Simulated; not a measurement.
# ZrSiO4: band-structure calculation

The run: band-structure calculation of ZrSiO4 (I4₁/amd, 12 atoms in the cell). Method and program: DFT PBEsol, scalar-relativistic, plane waves, PAW, no spin polarisation.

The structure derives from an entry of the Crystallography Open Database. Figures and captions count atoms from 1; the log counts them from 0 in places.

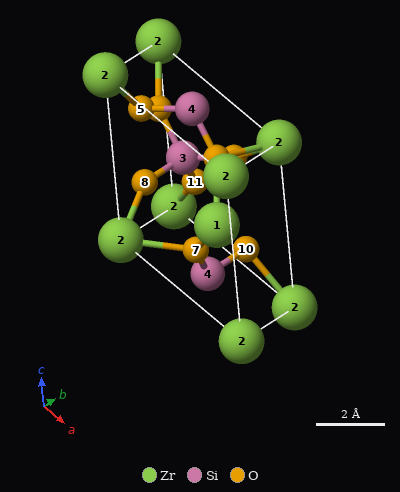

Figure 1. The input geometry (ball-and-stick view of the cell of the calculation, seen slightly off an axis; atoms are numbered from 1 in the order of the input).

### Input
```yaml
crystal:
  lattice:
    - [-3.2632111394, 3.2632111394, 2.9638433086]
    - [3.2632111394, -3.2632111394, 2.9638433086]
    - [3.2632111394, 3.2632111394, -2.9638433086]
  atoms:
    - { symbol: Zr, position: [0.75, 0.25, 0.5] }
    - { symbol: Zr, position: [0.0, 0.0, 0.0] }
    - { symbol: Si, position: [0.25, 0.75, 0.5] }
    - { symbol: Si, position: [0.5, 0.5, 0.0] }
    - { symbol: O, position: [0.133792818, 0.3194601631, 0.8143326548] }
    - { symbol: O, position: [0.0694601631, 0.7551275083, 0.6856673452] }
    - { symbol: O, position: [0.5051275083, 0.3194601631, 0.1856673452] }
    - { symbol: O, position: [0.0694601631, 0.383792818, 0.3143326548] }
    - { symbol: O, position: [0.616207182, 0.9305398369, 0.6856673452] }
    - { symbol: O, position: [0.6805398369, 0.866207182, 0.1856673452] }
    - { symbol: O, position: [0.2448724917, 0.9305398369, 0.3143326548] }
    - { symbol: O, position: [0.6805398369, 0.4948724917, 0.8143326548] }
basis:
  ecutwfc: 420
kpoints:
  mp_grid: { grid: [6, 6, 6] }
  band_path:
    path:
      - [[0.0, 0.0, 0.0], [0.0, 0.0, 0.5], [-0.5, 0.5, 0.5], [0.0, 0.0, 0.0], [0.45623394, 0.45623394, -0.45623394]]
      - [[-0.45623394, 0.54376606, 0.45623394], [-0.5, 0.5, 0.5]]
      - [[0.0, 0.0, 0.5], [0.25, 0.25, 0.25], [0.0, 0.5, 0.0], [0.0, 0.0, 0.0]]
    npoints: 12
hamiltonian:
  xc: pbesol
scf:
  occupations: { method: gaussian, width: 0.02 }
  n_extra_bands: 6
output:
  forces: true
  stress: true
  eigenvalues: true
```

Machine: 4 threads of Arm Neoverse V1, 24 GiB of memory available, shared host.

Launched with:
```bash
dft run input.yaml --threads 4 --pin off --max-ram 10240MiB --backend cpu --events-out ev --progress --plain --runs-dir out
```

### Output
```
scf.n_extra_bands = 6 over 40 filled bands (N_el = 80.0): the run solves 46 bands
Engine: dft, aarch64-unknown-linux-gnu
Pseudopotentials: kind: paw
Pseudopotential: Zr, paw, valence charge 12, recommended cutoff 420 eV (normal), Zr.paw
Pseudopotential: Si, paw, valence charge 4, recommended cutoff 420 eV (normal), Si.paw
Pseudopotential: O, paw, valence charge 6, recommended cutoff 420 eV (normal), O.paw
Functional definition: PBEsol
  exchange = pbesol_x
  correlation = pbesol_c
Crystal: 12 atoms, lattice volume = 126.242 Å³
Basis set: ecut = 420 eV, 2441 PW (Γ), exchange–correlation on 80×80×80 points (8 copies of the dense FFT grid, shifted against one another)
Bands: 46, of which v1, the nominal top of the filled ones, is band 40 counted from 1 (39 counted from 0)
Symmetry: 16 space group operations
Space group: I41/amd (ITA 141), of the structure as read, at distance tolerance 5.0e-5 Å
k-points: 30 of 216
Non-local potential: Zr, projectors of the file, l = 0: 3, l = 1: 2, l = 2: 2, l = 3: 2
Non-local potential: Si, projectors of the file, l = 0: 2, l = 1: 2, l = 2: 2
Non-local potential: O, projectors of the file, l = 0: 2, l = 1: 2, l = 2: 1
PAW form: soft (Blöchl's): semilocal exchange-correlation on the pseudo side does not see the compensation charge
PAW frozen core: Zr, regenerated for the run's functional, and the local potential with it (the file was generated under x = pbe(κ = 0.804, μ = 0.2195149727645171), c = pbe(β = 0.06672455060314922))
PAW frozen core: Si, regenerated for the run's functional, and the local potential with it (the file was generated under x = pbe(κ = 0.804, μ = 0.2195149727645171), c = pbe(β = 0.06672455060314922))
PAW frozen core: O, regenerated for the run's functional, and the local potential with it (the file was generated under x = pbe(κ = 0.804, μ = 0.2195149727645171), c = pbe(β = 0.06672455060314922))
PAW one-centre angular grid: Zr, 590 points (default); XC on 64 Gauss nodes
PAW one-centre angular grid: Si, 110 points (default); XC on 64 Gauss nodes
PAW one-centre angular grid: O, 110 points (default); XC on 64 Gauss nodes
Initial density: superposition of atomic densities (neutral atoms: chi_scale 0, normalization atom), corrected by the library's trained network
Initial wavefunctions: pseudopotential atomic-orbital guess
Functional: x = pbesol(κ = 0.804, μ = 0.12345679012345678), c = pbesol(β = 0.046)
SCF iter   1: F=—  HF=-14005.177900 eV  |F-HF|=—  |Δ(HF+E_count)|=         —  Δρ=1.66e-2  dr2=2.75e-1  ethr=1.77e-3  ⟨swp⟩=7.1  Hψ=5909  notcnv=0
preconditioner: auto → Resta (q_TF=auto, 2.529 Å⁻¹)  ε∞=4.6  [insulator: Δε(μ)=4.681 eV  Ē_g=15.273 eV  σ=0.020 eV  W_gap=1.00  n_scr=42 (ndim 8)  ℏωp=28.8 eV  f_vac=0.001  D(μ)=0.00/eV (n_scr^D=0)  ε∞_Penn≈4.6]
SCF iter   2: F=—  HF=-14005.102384 eV  |F-HF|=—  |Δ(HF+E_count)|=   7.55e-2  Δρ=2.77e-3  dr2=4.09e-3  ethr=3.44e-4  ⟨swp⟩=2.0  Hψ=2535  notcnv=0  defer=50
SCF iter   3: F=—  HF=-14005.102711 eV  |F-HF|=—  |Δ(HF+E_count)|=   3.27e-4  Δρ=1.43e-3  dr2=1.25e-3  ethr=5.11e-6  ⟨swp⟩=2.0  Hψ=2304  notcnv=0  defer=50
SCF iter   4: F=—  HF=-14005.103057 eV  |F-HF|=—  |Δ(HF+E_count)|=   3.46e-4  Δρ=2.19e-4  dr2=4.80e-5  ethr=1.56e-6  ⟨swp⟩=3.0  Hψ=2580  notcnv=0  defer=50
SCF iter   5: F=—  HF=-14005.103088 eV  |F-HF|=—  |Δ(HF+E_count)|=   3.06e-5  Δρ=2.78e-5  dr2=1.30e-6  ethr=6.00e-8  ⟨swp⟩=2.7  Hψ=2282  notcnv=0  defer=50
SCF iter   6: F=—  HF=-14005.103088 eV  |F-HF|=—  |Δ(HF+E_count)|=   7.03e-7  Δρ=8.42e-6  dr2=1.01e-7  ethr=1.25e-10  ⟨swp⟩=10.2  Hψ=6344  notcnv=0
SCF iter   7: F=-14005.103088 eV  HF=-14005.103088 eV  |F-HF|=1.23e-9  |Δ(HF+E_count)|=   6.65e-8  Δρ=1.46e-6  dr2=3.44e-9  ethr=1.25e-10  ⟨swp⟩=4.0  Hψ=4616  notcnv=0
SCF 1 converged in 7 iterations: F = -14005.103088 eV  dr2 = 3.44e-9
  greatest PAW one-centre occupation: 0.996 electrons in one spin orbital (limit 2), on the Zr atom at site 1 (counted from 0), in its partial waves of l = 0
```

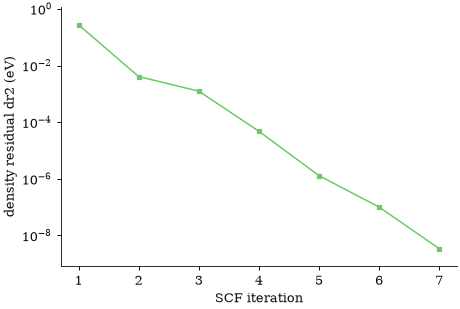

Figure 2. Convergence of the self-consistent field: density residual dr2 against the SCF iteration. The residual falls at every step.

```
NSCF: frozen V_eff on 99 k-points
SCF converged after 7 iterations
Free energy (F): -14005.103088 eV
Harris-Foulkes:  -14005.103088 eV  (|F-HF|=1.23e-9)
Internal energy: -14005.103088 eV  (E = F + TS)
E sigma→0 (E₀):  -14005.103088 eV
Fermi energy:    10.887457 eV
--- Per-component energies (eV) ---
  E_band       = -235.603264
  E_kinetic    = 2184.595796
  E_local      = -4225.075971  (includes V_loc(G=0)·N_el)
  E_nonlocal   = 590.724496
  E_hartree    = 1453.512266
  E_xc         = -1024.230689
  E_vxc        = -1236.905316  (∫ρ·V_xc dr)
  E_paw        = -8019.367385  (= ΣΔE_a)
  E_vpaw       = -455.988027  (= ΣTr[D̂ρ^β])
  E_aug_tail   = 0.019994  (compensation charges beyond the density's cutoff)
  E_ewald      = -4965.958460
  E_core_change = 0.676865  (= ΣΔE_core)
  E_smearing   = -0.000000  (= −TS)
  E_closure    = -0.000000  (closes the sum)
  Σ components = -14005.103088   (vs F -14005.103088, Δ=0.00e0)
--- Forces (eV/Å), atoms counted from 1 ---
  atom   1  Zr     0.00000000     0.00000000     0.00000000
  atom   2  Zr    -0.00000000     0.00000000     0.00000000
  atom   3  Si     0.00000000    -0.00000000     0.00000000
  atom   4  Si     0.00000000     0.00000000     0.00000000
  atom   5  O      0.00000000     0.00003390     0.00001898
  atom   6  O     -0.00003390    -0.00000000     0.00001898
  atom   7  O     -0.00000000    -0.00003390     0.00001898
  atom   8  O      0.00003390     0.00000000     0.00001898
  atom   9  O      0.00000000    -0.00003390    -0.00001898
  atom  10  O     -0.00003390    -0.00000000    -0.00001898
  atom  11  O      0.00000000     0.00003390    -0.00001898
  atom  12  O      0.00003390     0.00000000    -0.00001898
  max |Σ_I F_I| component: 4.55e-18 eV/Å
--- Stress (GPa, compression-positive) ---
        8.460839       0.000000      -0.000000
        0.000000       8.460839      -0.000000
       -0.000000       0.000000       8.453349
  P = ⅓ Tr σ = 8.4583 GPa (84.583 kbar)
--- Band table (eV; the first three rows and the last of 30) ---
  k-point 0: bands = ["-38.7370", "-38.7009", "-17.1923", "-17.1923", "-17.0200", "-16.9596", "-16.8388", "-16.8388", "-10.6558", "-9.6920", "-8.7926", "-8.5325", "-8.1975", "-8.1975", "-7.9395", "-7.9395", "0.8769", "2.5100", "2.5527", "2.9779", "2.9779", "3.7227", "4.1013", "4.2536", "5.2307", "5.3678", "5.3678", "5.4105", "5.9907", "5.9907", "6.7901", "6.7901", "7.5389", "7.5389", "7.5922", "7.8325", "7.8370", "7.9201", "7.9201", "8.4330", "13.6335", "14.0201", "14.0754", "14.0754", "14.8398", "15.0782"]
  k-point 1: bands = ["-38.7346", "-38.7033", "-17.2015", "-17.1726", "-17.0099", "-16.9827", "-16.8676", "-16.8157", "-10.5398", "-9.6855", "-8.7385", "-8.5177", "-8.2651", "-8.2277", "-8.0636", "-7.9985", "1.1028", "2.6952", "2.7060", "2.9546", "2.9645", "4.0057", "4.2980", "4.4266", "4.6675", "4.9114", "5.4779", "5.7637", "5.8451", "5.8828", "6.7478", "6.8707", "7.4837", "7.5172", "7.5279", "7.6252", "7.6520", "7.7829", "7.8609", "8.3060", "13.5433", "13.8041", "14.0534", "14.0595", "15.1246", "15.1610"]
  k-point 2: bands = ["-38.7280", "-38.7099", "-17.1999", "-17.1165", "-17.0941", "-16.9417", "-16.9079", "-16.8064", "-10.2382", "-9.7113", "-8.5901", "-8.4737", "-8.4096", "-8.3295", "-8.3021", "-8.1572", "1.6949", "2.8368", "3.0962", "3.1027", "3.1930", "4.0723", "4.2429", "4.4301", "4.7384", "4.7769", "5.2460", "5.3884", "5.8153", "6.2391", "6.3571", "7.0016", "7.0998", "7.1551", "7.3435", "7.4706", "7.4951", "7.6433", "7.7700", "8.0109", "13.4258", "13.4916", "14.1311", "14.1440", "14.8223", "14.8534"]
  k-point 29: bands = ["-38.7189", "-38.7189", "-17.2200", "-17.2200", "-16.9941", "-16.9941", "-16.8169", "-16.8169", "-10.1403", "-10.1403", "-8.7152", "-8.7152", "-8.0921", "-8.0921", "-8.0554", "-8.0554", "1.4511", "1.4511", "3.3676", "3.3676", "3.4861", "3.4861", "4.7078", "4.7078", "5.3590", "5.3590", "5.5233", "5.5233", "6.4579", "6.4579", "6.5448", "6.5448", "6.7920", "6.7920", "7.0247", "7.0247", "7.2720", "7.2720", "7.6979", "7.6979", "14.2104", "14.2104", "14.5605", "14.5605", "14.6035", "14.6035"]
```

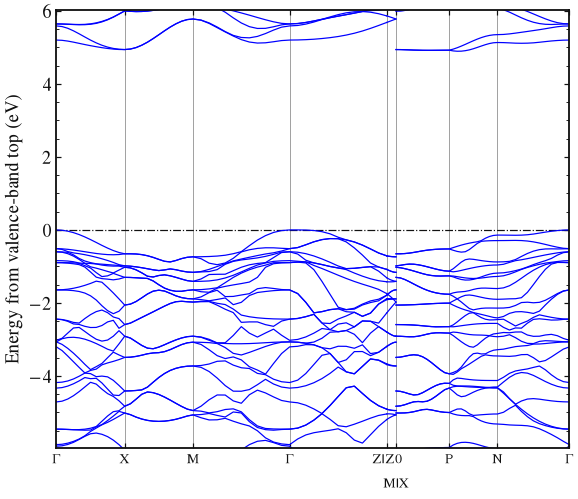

Figure 3. Band structure along Γ–X–M–Γ–Z|Z0–M|X–P–N–Γ, with energies from the valence-band top. There is a gap of 4.89 eV on this path, indirect, from Γ to between P and N.

### Summary

```csv
quantity,value
outcome,converged
space group (tolerance 0.01 Å),I4₁/amd (141)
electrons treated,80
free energy,−14005.1031 eV
Fermi energy,10.887 eV
gap on the k-point mesh,4.91 eV
gap on the band path,4.89 eV
pressure,8.46 GPa
largest force (length of the vector),under 0.001 eV/Å
wall time,8.9 s (CPU time 35 s)
peak memory,0.6 GiB
```

### Remarks

The cell is under a pressure of 8.5 GPa at this level, so it is not at its equilibrium volume.
